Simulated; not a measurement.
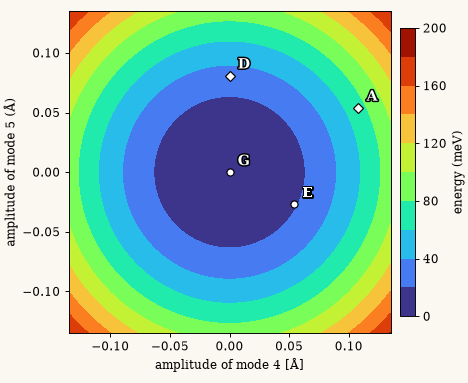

Al₂Cu (I4/mcm, No. 140; 6 atoms in the cell). The energy is mapped over two normal modes frozen in (zone-centre modes of the 6-atom cell of this scan). Coordinates scanned: (1) amplitude of mode 4 (138 cm⁻¹), largest displacement; (2) amplitude of mode 5 (138 cm⁻¹), largest displacement. Nothing is relaxed (the cell and all other modes fixed). The scan uses an 11 × 11 grid; 21 points were computed and 100 follow by symmetry. Points are written as (first, second). All energies are given in meV per cell relative to the lowest grid point. Theory: DFT PBE, scalar-relativistic, plane waves, PAW. Settings: cutoff 520 eV, k-mesh 10×10×10, gaussian smearing 0.15 eV, no spin polarisation.

Drawn: filled contours, lettered points. Between grid points the surface is interpolated.

### Is D the lowest point of the computed grid?

No. D lies 33 meV above the lowest grid point, which is at (0.000 Å, 0.000 Å).

### What kind of point is each of A, D, E, G: minimum, saddle, maximum or slope?

A: on a slope; D: on a slope; E: on a slope; G: minimum. (In these two coordinates alone; a stationary point may lie a little off the grid point.)

PAW datasets: the set soft_1.

Run time: the run behind this (6 atoms in its input) took 5.8 min (wall time) on 4 threads of AMD EPYC 7B13 (Zen 3). Command: `dft run input.yaml --threads 4 --pin off --max-ram 8192MiB --backend cpu --events-out ev --progress --plain --runs-dir out`. The host was shared, and the program was a development build.
